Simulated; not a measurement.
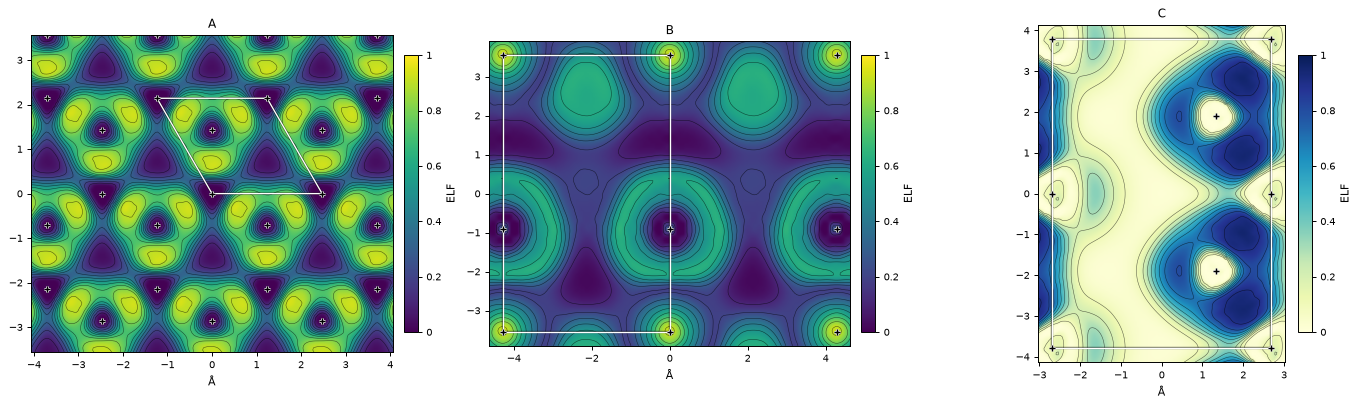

The ELF of 3 systems, each on a plane through atoms (crosses mark nuclei in the plane).

The calculation used an electronic-structure code, DFT, LDA, PAW with the program's default frozen-core files, scalar-relativistic; relaxation of cell and atoms.

System 1: BN, the (001) plane of the conventional cell. Space group P6₃/mmc; computed pressure about 10 GPa in this cell.

```xyz
4
Lattice="2.4725 0.0000 0.0000 -1.2363 2.1413 0.0000 0.0000 0.0000 5.5951" Properties=species:S:1:pos:R:3 pbc="T T T"
B     0.0000    1.4275    1.3988
B     1.2363    0.7137    4.1963
N     0.0000    1.4275    4.1963
N     1.2363    0.7137    1.3988
```

System 2: AlP, the (110) plane of the conventional cell. Space group F-43m; computed pressure about 4 GPa in this cell.

System 3: CdTe, the (100) plane of the conventional cell. Space group P6₃mc; a structure from a database of computed crystals, not necessarily the ambient phase; computed pressure about 10 GPa in this cell.

```yaml
crystal:
  lattice:
    - [4.28648, 0.00000, 0.00000]
    - [-2.14324, 3.71220, 0.00000]
    - [0.00000, 0.00000, 7.10961]
  atoms:
    - { symbol: Cd, position: [0.33333, 0.66667, 0.00209] }
    - { symbol: Cd, position: [0.66667, 0.33333, 0.50209] }
    - { symbol: Te, position: [0.33333, 0.66667, 0.37291] }
    - { symbol: Te, position: [0.66667, 0.33333, 0.87291] }
```

Match each panel to its system.

Panel A is system 1, BN: the plane holds B and N. B–N (1.43 Å): the ELF peaks at about 0.95 between the atoms, as expected for a polar covalent bond. Panel B is system 3, CdTe: the plane holds Cd and Te. Cd–Te (2.64 Å): the ELF is about 0.50 at the midpoint. Panel C is system 2, AlP: the plane holds Al and P. Al–P (2.32 Å): the ELF peaks at about 0.95 between the atoms, as expected for a shared electron pair.

Cost: 3 timed runs behind this (LDA relaxation; inputs of 2 to 4 atoms) took 8.3 to 49 s of wall time each, on one thread of Arm Neoverse N1 or Arm Neoverse V2. Launch command: `dft run input.yaml --threads 1 --pin off --max-ram 3072MiB --backend cpu --events-out ev --progress --plain --runs-dir out`. The hosts were shared, so the times are rough. The program was a development build.
